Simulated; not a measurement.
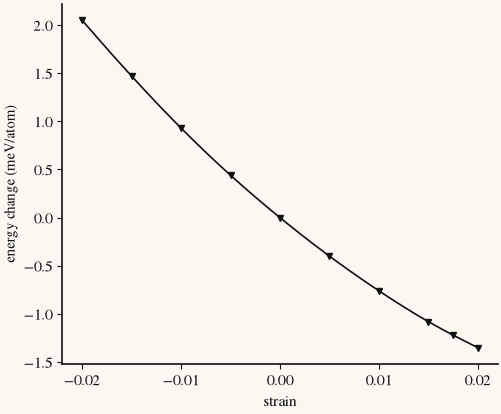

The plot gives the computed energy change against strain.

How it was computed, with an electronic-structure code: homogeneous strain of a crystal along one Voigt pattern with engineering shear, fractional coordinates fixed, by plane-wave density functional theory with PAW datasets, free energies less that of the undisturbed cell, pressure positive in compression; scalar-relativistic. Level: PBE, no spin polarisation.

For which of these solids was it computed?
A. KF, Fm-3m (No. 225), 19.1 Å³/atom, strain pattern [0, 0, 0, 0, 1, 0]
B. Zr, P6_3/mmc (No. 194), 23.3 Å³/atom, strain pattern [0, 1, 0, 0, 0, 0]
C. Cs, Im-3m (No. 229), 110.4 Å³/atom, strain pattern [0, 1, 0, 0, 0, 0]

Answer. C, Cs: energy change from −1.35 meV/atom to 2.05 meV/atom. The others give: Zr, energy change from 0.00 meV/atom to 20.59 meV/atom; KF, energy change from 0.00 meV/atom to 19.04 meV/atom.

For Cs, limits of the calculation: reference crystal is not relaxed.

For KF, limits of the calculation: reference crystal is not relaxed.

For Zr, limits of the calculation: reference crystal is not relaxed.

Time and hardware: 28 of the runs behind this (PBE single point) took 1.4 to 23 s of wall time each (median 10 s), on one thread of Arm Neoverse V1. Launch command: `dft run input.yaml --threads 1 --pin off --max-ram 2560MiB --backend cpu --events-out ev --progress --plain --runs-dir out`. The hosts were shared, and the program was a development build.
